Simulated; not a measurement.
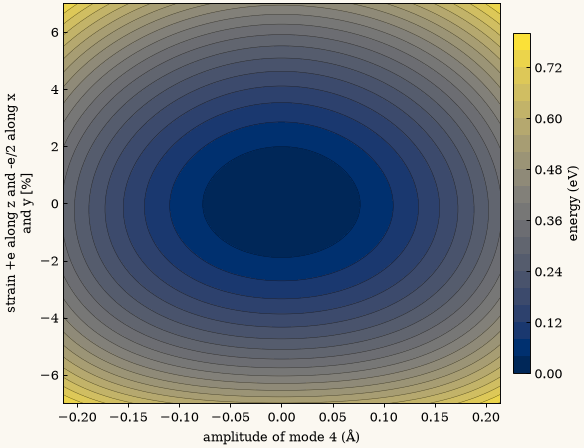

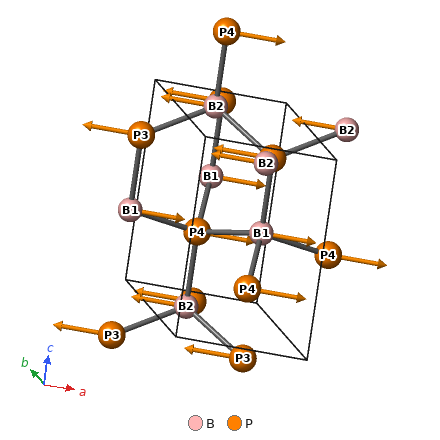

Energy landscape of BP (P6_3mc, No. 186; 4 atoms in the cell). 
- The energy is mapped over a normal mode and a strain (zone-centre modes of the 4-atom cell of this scan) (x along [1 0 0], y along [1 2 0], z along [0 0 1] of the conventional cell).
- Coordinates scanned: (1) amplitude of mode 4 (210 cm⁻¹), largest displacement in the unstrained cell; (2) strain +e along z and -e/2 along x and y.
- Nothing is relaxed (the pattern is fixed in fractional coordinates).
- The scan uses a 5 × 5 grid; 15 points were computed and 10 follow by symmetry.
- Points are written as (first, second).
- Energies: eV per cell, counted from the lowest grid point.
- All numbers below come from an electronic-structure code, DFT PBEsol, scalar-relativistic, plane waves, PAW. Settings: cutoff 520 eV, k-mesh 12×12×6 in the order of the run's cell vectors, gaussian smearing 0.05 eV, no spin polarisation.

In the figure: filled contours. Between grid points the surface is interpolated. The second picture is the structure at the lowest point

**What does the map say about the system?**

The lowest grid point is at (0.000 Å, 0.0 %). No other kind of well shows on this grid. The highest grid point, (−0.214 Å, −7.0 %), lies 0.77 eV above the lowest.

Time for the 15 points that were run: 3.2 min on 1 thread of Intel(R) Xeon(R) Platinum 8488C (Sapphire Rapids), on a shared host.
